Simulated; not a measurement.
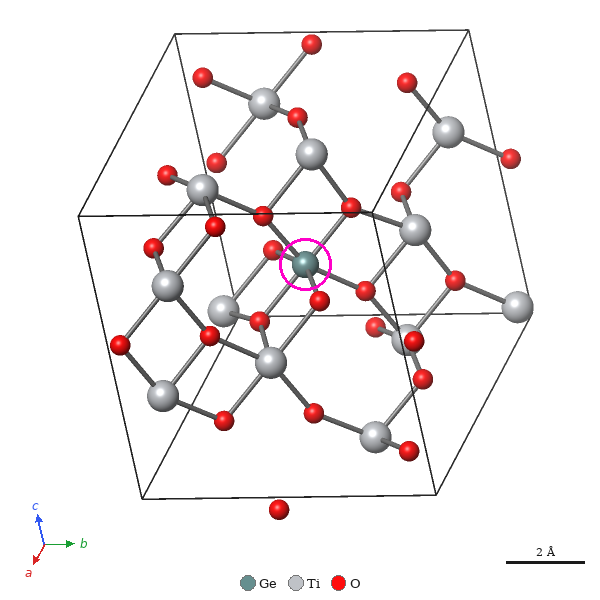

Structure drawing (ball-and-stick), viewed from a general direction. The supercell is drawn as a box. The host is TiO2, in a cell of 30 sites, and the cell is neutral. A ring marks the defect's site.

Q: Identify the point defect.

A: Germanium on a titanium site (a substitutional impurity). It is bonded to six O in a distorted octahedral arrangement at about 1.9 Å. Some metal-metal contacts may not be counted.

The atoms were relaxed in the host's cell with DFT PBEsol, scalar-relativistic, plane waves, PAW.

The PBEsol relaxation behind this (30 atoms in its input) needed 28 s on 8 threads of Arm Neoverse V2, with a peak memory of 1.1 GiB. The machine was shared, so the time is rough. The program was a development build.
